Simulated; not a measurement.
Geometry relaxation of SiC (part 1 of 3)

The run: geometry relaxation of SiC (slab, 20 atoms in the cell). Method and program: DFT r2SCAN, scalar-relativistic, plane waves, PAW, no spin polarisation.

The structure derives from an entry of the Crystallography Open Database. The input holds or restrains some coordinates. It belongs to a series of runs on one base structure; here: lower part held, upper part relaxed from the bulk's places. Figures and captions count atoms from 1; the log counts them from 0 in places.

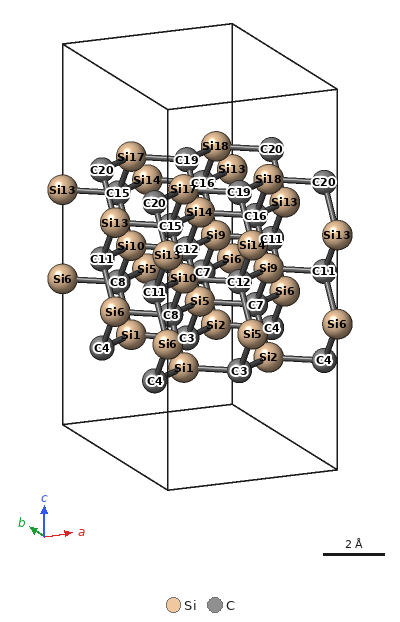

**Figure 1.** The structure as given in the input (ball-and-stick view of the 1 × 2 repeat of the cell, with the vacuum cut short, seen slightly off an axis; atoms are numbered from 1 in the order of the input). An atom can appear more than once, as a periodic image.

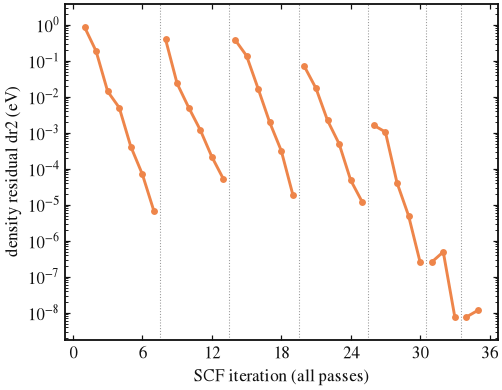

**Figure 2.** Convergence of the self-consistent field: density residual dr2 against the SCF iteration. Dotted lines part the SCF passes that the log prints in full.

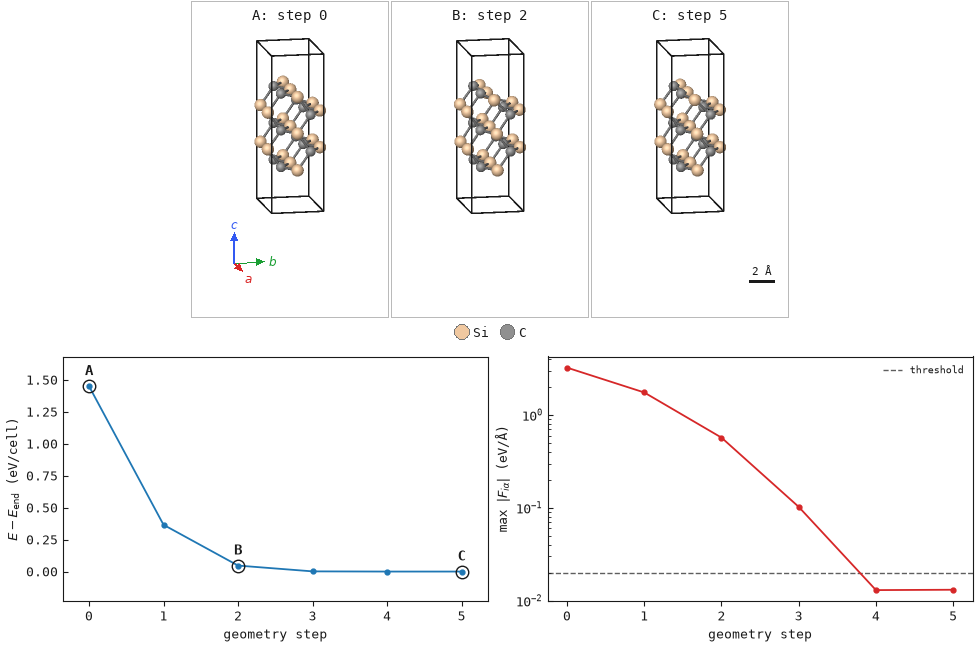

**Figure 3.** Frames of the restrained relaxation (ball-and-stick view of the cell of the calculation, with the vacuum cut short (origin shifted), seen slightly off an axis) above the curves, on which the letters mark them (the first geometry is step 0 here and step 1 in the log).

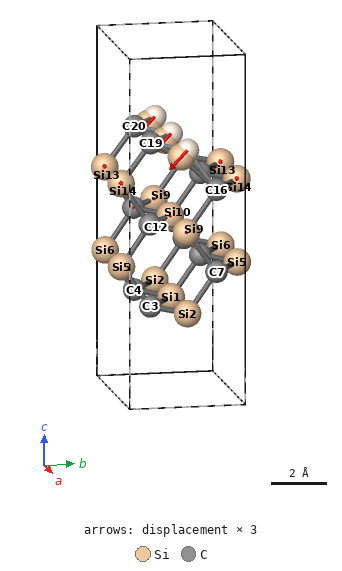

**Figure 4.** Start (faint) and end (solid) with the displacements as red arrows, magnified 3 times (ball-and-stick view of the cell of the calculation, with the vacuum cut short (origin shifted), seen slightly off an axis). The largest moves, 0.34 Å, are those of Si17 and Si18. By element the largest moves are Si 0.34 Å, C 0.03 Å. The lattice vectors keep their values. Among the contacts that change: Si17–C19 1.886 → 1.773 Å, Si10–C15 1.886 → 1.934 Å, C15–Si17 1.886 → 1.849 Å, C11–Si13 1.886 → 1.917 Å. Among the angles that change: C19–Si17–C20 109.5° → 120.7°, Si17–C19–Si18 109.5° → 120.7°, Si9–C16–Si18 109.5° → 98.3°. Over 5 geometry steps the energy falls by 1.451 eV per cell of the calculation. Largest force component left free by the constraints: 3.2 eV/Å at the start, 0.013 eV/Å at the end. (Atoms are counted from 1 in the order of the input.)

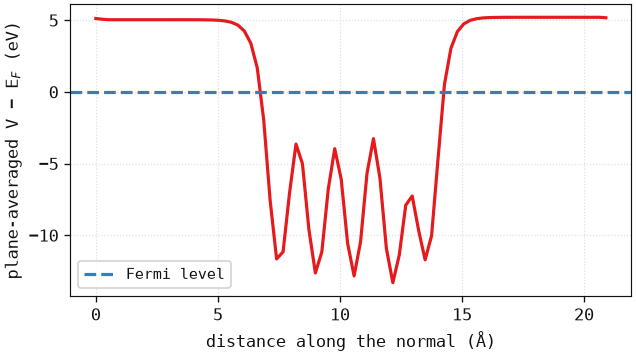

**Figure 5.** Plane average of the electrostatic potential energy of an electron across the cell, from the Fermi level. The vacuum level lies 5.20 eV above the Fermi level on the upper side and 5.03 eV on the lower.

The input and output of the run follow.

**Input**
```yaml
crystal:
  lattice:
    - [6.1607243544, 0.0, 0.0]
    - [0.0, 4.356289968, 0.0]
    - [0.0, 0.0, 21.1607243544]
  atoms:
    - { symbol: Si, position: [0.25, 0.5, 0.3544302111] }
    - { symbol: Si, position: [0.75, 0.5, 0.3544302111] }
    - { symbol: C, position: [0.5, 0.25, 0.3544302111] }
    - { symbol: C, position: [0.0, 0.25, 0.3544302111] }
    - { symbol: Si, position: [0.5, 0.0, 0.4272151056] }
    - { symbol: Si, position: [0.0, 0.0, 0.4272151056] }
    - { symbol: C, position: [0.75, 0.75, 0.4272151056] }
    - { symbol: C, position: [0.25, 0.75, 0.4272151056] }
    - { symbol: Si, position: [0.75, 0.5, 0.5] }
    - { symbol: Si, position: [0.25, 0.5, 0.5] }
    - { symbol: C, position: [0.0, 0.25, 0.5] }
    - { symbol: C, position: [0.5, 0.25, 0.5] }
    - { symbol: Si, position: [0.0, 0.0, 0.5727848944] }
    - { symbol: Si, position: [0.5, 0.0, 0.5727848944] }
    - { symbol: C, position: [0.25, 0.75, 0.5727848944] }
    - { symbol: C, position: [0.75, 0.75, 0.5727848944] }
    - { symbol: Si, position: [0.25, 0.5, 0.6455697889] }
    - { symbol: Si, position: [0.75, 0.5, 0.6455697889] }
    - { symbol: C, position: [0.5, 0.25, 0.6455697889] }
    - { symbol: C, position: [0.0, 0.25, 0.6455697889] }
basis:
  ecutwfc: 500
kpoints:
  mp_grid: { grid: [5, 6, 1] }
hamiltonian:
  xc: r2scan
scf:
  occupations: { method: gaussian, width: 0.05 }
output:
  forces: true
  eigenvalues: true
relax:
  adjacent_minimum: "off"
  f_tol: 0.02
  max_steps: 90
  constraints: [{ sites: [0, 1, 2, 3, 4, 5, 6, 7] }]
efield:
  axis: 3
  dipole_correction: true
  ramp_width: 0.04
```

Run as:
```bash
dft run input.yaml --threads 4 --pin off --max-ram 10240MiB --backend cpu --events-out ev --progress --plain --runs-dir out
```

**Output**
```
Engine: dft, x86_64-unknown-linux-gnu
Pseudopotentials: kind: paw
Pseudopotential: Si, paw, valence charge 4, recommended cutoff 500 eV (meta_gga), Si.paw
Pseudopotential: C, paw, valence charge 4, recommended cutoff 500 eV (meta_gga), C.paw
Functional definition: r2SCAN
  parameter k0 = 0.174
  parameter k1 = 0.065
  parameter a1 = 4.9479
  exchange = r2scan_x(k0 = k0, k1 = k1, a1 = a1)
  correlation = r2scan_c
Crystal: 20 atoms, lattice volume = 567.909 Å³
Basis set: ecut = 500 eV, 14397 PW (Γ), exchange–correlation on 180×128×640 points (64 copies of the dense FFT grid, shifted against one another)
Bands: 60, of which v1, the nominal top of the filled ones, is band 40 counted from 1 (39 counted from 0)
Symmetry: 4 space group operations
k-points: 12 of 30 (time reversal used)
Non-local potential: Si, projectors of the file, l = 0: 2, l = 1: 2, l = 2: 2
Non-local potential: C, projectors of the file, l = 0: 2, l = 1: 2, l = 2: 1
PAW form: soft (Blöchl's): semilocal exchange-correlation on the pseudo side does not see the compensation charge
PAW frozen core: Si, regenerated for the run's functional (the file was generated under x = pbe(κ = 0.804, μ = 0.2195149727645171), c = pbe(β = 0.06672455060314922))
PAW frozen core: C, regenerated for the run's functional (the file was generated under x = pbe(κ = 0.804, μ = 0.2195149727645171), c = pbe(β = 0.06672455060314922))
PAW one-centre angular grid: Si, 302 points (default); XC on 160 Gauss nodes
PAW one-centre angular grid: C, 302 points (default); XC on 239 of its mesh's 2573 points in the sphere
Initial density: superposition of atomic densities (neutral atoms: chi_scale 0, normalization atom), corrected by the library's trained network
Initial wavefunctions: pseudopotential atomic-orbital guess
Functional: x = r2scan, c = r2scan; τ floored in thin density (d = 2e-4 eV/Å³)
SCF iter   1: F=—  HF=-8899.453286 eV  |F-HF|=—  |Δ(HF+E_count)|=         —  Δρ=8.95e-3  dr2=8.69e-1  dr2_τ=1.72e0  ethr=1.77e-3  p=0.000 e·Å  D=1.62e-14 V/Å  ΔV_dip=-0.00 eV  dr2_dipole=2.98e-11  V_vac-E_F(+/−)=4.99/4.99 eV  ⟨swp⟩=11.2  Hψ=4873  notcnv=0  defer=71
efield: sawtooth ramp at fractional position 0.9800 (placed from the atoms, in the widest stretch of the axis that holds none; the zero of the levels goes with the place), width 0.0400; the density the first Hamiltonian is built on has a dipole p = 0.000 e·Å; the dipole correction subtracts the counter field D = 1.62e-14 V/Å, which shifts the + side's vacuum level by -0.00 eV against the − side's; the planar-averaged density in the ramp window peaks in size at 2.6e-5 e/Å³
preconditioner: auto → Resta (q_TF=auto, 1.968 Å⁻¹)  ε∞=2.6  [insulator: Δε(μ)=0.232 eV  Ē_g=11.153 eV  σ=0.050 eV  W_gap=1.00  n_scr=72 (ndim 8)  ℏωp=13.9 eV  f_vac=0.528  D(μ)=0.01/eV (n_scr^D=0)  ε∞_Penn≈2.6  vacuum switching on, ρ_ref=9.0e-3 e/Å³]
SCF iter   2: F=—  HF=-8899.730296 eV  |F-HF|=—  |Δ(HF+E_count)|=   2.77e-1  Δρ=5.48e-3  dr2=1.85e-1  dr2_τ=2.41e-2  ethr=1.09e-3  p=-0.000 e·Å  D=-1.41e-6 V/Å  ΔV_dip=0.00 eV  dr2_dipole=3.70e-13  V_vac-E_F(+/−)=4.81/4.81 eV  ⟨swp⟩=2.1  Hψ=1273  notcnv=0  defer=185
preconditioner: auto → LDOS  [metal: Δε(μ)=0.047 eV  Ē_g=11.074 eV  σ=0.050 eV  W_gap=0.49  n_scr=72 (ndim 8)  ℏωp=13.9 eV  f_vac=0.528  D(μ)=4.46/eV (n_scr^D=18)  β→1.0]
SCF iter   3: F=—  HF=-8899.705064 eV  |F-HF|=—  |Δ(HF+E_count)|=   2.52e-2  Δρ=1.57e-3  dr2=1.41e-2  dr2_τ=1.02e-3  ethr=2.31e-4  p=0.000 e·Å  D=6.61e-7 V/Å  ΔV_dip=-0.00 eV  dr2_dipole=3.02e-11  V_vac-E_F(+/−)=4.94/4.94 eV  ⟨swp⟩=2.0  Hψ=978  notcnv=0  defer=185
SCF iter   4: F=—  HF=-8899.708574 eV  |F-HF|=—  |Δ(HF+E_count)|=   3.51e-3  Δρ=7.65e-4  dr2=4.98e-3  dr2_τ=2.87e-4  ethr=1.77e-5  p=0.000 e·Å  D=7.59e-7 V/Å  ΔV_dip=-0.00 eV  dr2_dipole=1.35e-9  V_vac-E_F(+/−)=4.98/4.98 eV  ⟨swp⟩=2.0  Hψ=1009  notcnv=0  defer=185
SCF iter   5: F=—  HF=-8899.708017 eV  |F-HF|=—  |Δ(HF+E_count)|=   5.57e-4  Δρ=2.53e-4  dr2=4.13e-4  dr2_τ=1.99e-5  ethr=6.22e-6  p=0.000 e·Å  D=4.22e-7 V/Å  ΔV_dip=-0.00 eV  dr2_dipole=2.22e-10  V_vac-E_F(+/−)=5.00/5.00 eV  ⟨swp⟩=2.0  Hψ=971  notcnv=0  defer=185
SCF iter   6: F=—  HF=-8899.708146 eV  |F-HF|=—  |Δ(HF+E_count)|=   1.29e-4  Δρ=8.78e-5  dr2=7.01e-5  dr2_τ=4.55e-6  ethr=5.17e-7  p=0.000 e·Å  D=3.00e-7 V/Å  ΔV_dip=-0.00 eV  dr2_dipole=2.88e-11  V_vac-E_F(+/−)=5.01/5.01 eV  ⟨swp⟩=2.0  Hψ=1033  notcnv=0  defer=185
SCF iter   7: F=-8899.708151 eV  HF=-8899.708154 eV  |F-HF|=2.84e-6  |Δ(HF+E_count)|=   8.04e-6  Δρ=2.22e-5  dr2=6.63e-6  dr2_τ=1.72e-7  ethr=1.25e-8  p=0.000 e·Å  D=2.23e-7 V/Å  ΔV_dip=-0.00 eV  dr2_dipole=2.63e-11  V_vac-E_F(+/−)=5.02/5.02 eV  ⟨swp⟩=26.5  Hψ=6324  notcnv=0
SCF 1 converged in 7 iterations: F = -8899.708151 eV  dr2 = 6.63e-6
  greatest PAW one-centre occupation: 0.664 electrons in one spin orbital (limit 2), on the C atom at site 7 (counted from 0), in its partial waves of l = 0
relax step   1: F+E_penalty+E_count = -8899.70815080 eV  Δ(F+E_penalty+E_count) = +0.000e0 eV  max|allowed force component| = 3.236e0 eV/Å  Δτ_max = 0.0000 Å  (7 SCF iters, dr2 threshold 1.00e-5 eV, accepted)
Initial density: handed on by an earlier stage of this run
Initial wavefunctions: those handed on with the density
iter 1 solved again at ethr=5.06e-4 eV; its pass at ethr=3.10e-3 eV (dr2=4.05e-1 eV) is discarded
SCF iter   1: F=—  HF=-8900.811794 eV  |F-HF|=—  |Δ(HF+E_count)|=         —  Δρ=6.95e-3  dr2=3.98e-1  dr2_τ=7.25e-2  ethr=5.06e-4  p=0.000 e·Å  D=2.28e-7 V/Å  ΔV_dip=-0.00 eV  dr2_dipole=1.77e-3  V_vac-E_F(+/−)=5.06/5.06 eV  ⟨swp⟩=2.0  Hψ=3151  notcnv=0  defer=170
efield: sawtooth ramp at fractional position 0.9800 (handed on by an earlier solve), width 0.0400; the density the first Hamiltonian is built on has a dipole p = 0.000 e·Å; the dipole correction subtracts the counter field D = 2.28e-7 V/Å, which shifts the + side's vacuum level by -0.00 eV against the − side's; the planar-averaged density in the ramp window peaks in size at 9.5e-8 e/Å³
preconditioner: auto → Resta (q_TF=auto, 1.968 Å⁻¹)  ε∞=2.5  [insulator: Δε(μ)=0.196 eV  Ē_g=11.269 eV  σ=0.050 eV  W_gap=0.99  n_scr=72 (ndim 8)  ℏωp=13.9 eV  f_vac=0.533  D(μ)=0.05/eV (n_scr^D=0)  ε∞_Penn≈2.5  vacuum switching on, ρ_ref=9.2e-3 e/Å³]
SCF iter   2: F=—  HF=-8900.787690 eV  |F-HF|=—  |Δ(HF+E_count)|=   2.41e-2  Δρ=2.15e-3  dr2=2.34e-2  dr2_τ=7.91e-3  ethr=4.98e-4  p=0.019 e·Å  D=5.95e-3 V/Å  ΔV_dip=-0.13 eV  dr2_dipole=2.23e-3  V_vac-E_F(+/−)=4.92/5.05 eV  ⟨swp⟩=3.0  Hψ=1050  notcnv=0  defer=170
preconditioner: auto → LDOS  [insulator: Δε(μ)=0.106 eV  Ē_g=11.253 eV  σ=0.050 eV  W_gap=0.86  n_scr=72 (ndim 8)  ℏωp=13.9 eV  f_vac=0.533  D(μ)=0.79/eV (n_scr^D=2)  ε∞_Penn≈2.5  β→1.0]
SCF iter   3: F=—  HF=-8900.792576 eV  |F-HF|=—  |Δ(HF+E_count)|=   4.89e-3  Δρ=8.31e-4  dr2=5.03e-3  dr2_τ=3.47e-4  ethr=2.93e-5  p=-0.006 e·Å  D=-2.00e-3 V/Å  ΔV_dip=0.04 eV  dr2_dipole=3.80e-4  V_vac-E_F(+/−)=5.10/5.05 eV  ⟨swp⟩=2.2  Hψ=1180  notcnv=0  defer=178
SCF iter   4: F=—  HF=-8900.793392 eV  |F-HF|=—  |Δ(HF+E_count)|=   8.16e-4  Δρ=3.14e-4  dr2=1.20e-3  dr2_τ=6.12e-5  ethr=6.28e-6  p=-0.010 e·Å  D=-3.03e-3 V/Å  ΔV_dip=0.06 eV  dr2_dipole=1.16e-4  V_vac-E_F(+/−)=5.11/5.05 eV  ⟨swp⟩=2.1  Hψ=1022  notcnv=0  defer=179
SCF iter   5: F=—  HF=-8900.793353 eV  |F-HF|=—  |Δ(HF+E_count)|=   3.94e-5  Δρ=1.27e-4  dr2=2.16e-4  dr2_τ=8.09e-6  ethr=1.50e-6  p=-0.010 e·Å  D=-3.21e-3 V/Å  ΔV_dip=0.07 eV  dr2_dipole=7.31e-5  V_vac-E_F(+/−)=5.11/5.04 eV  ⟨swp⟩=2.0  Hψ=1013  notcnv=0  defer=179
SCF iter   6: F=-8900.793282 eV  HF=-8900.793343 eV  |F-HF|=6.12e-5  |Δ(HF+E_count)|=   9.73e-6  Δρ=4.54e-5  dr2=5.21e-5  dr2_τ=8.97e-7  ethr=1.25e-7  p=-0.012 e·Å  D=-3.82e-3 V/Å  ΔV_dip=0.08 eV  dr2_dipole=2.11e-5  V_vac-E_F(+/−)=5.12/5.04 eV  ⟨swp⟩=24.5  Hψ=5848  notcnv=0
SCF 2 converged in 6 iterations: F = -8900.793282 eV  dr2 = 5.21e-5
  greatest PAW one-centre occupation: 0.667 electrons in one spin orbital (limit 2), on the C atom at site 19 (counted from 0), in its partial waves of l = 0
relax step   2: F+E_penalty+E_count = -8900.79328174 eV  Δ(F+E_penalty+E_count) = -1.085e0 eV  max|allowed force component| = 1.748e0 eV/Å  Δτ_max = 0.1948 Å  (6 SCF iters, dr2 threshold 1.00e-4 eV, accepted)
iter 1 solved again at ethr=4.96e-4 eV; its pass at ethr=3.10e-3 eV (dr2=3.97e-1 eV) is discarded
```

The r2SCAN relaxation behind this (20 atoms in its input) took 3.8 min on 4 threads of Intel Xeon Platinum 8259CL (Skylake/Cascade Lake), with a peak memory of 2.1 GiB. The host was shared with other jobs. The program was a development build.
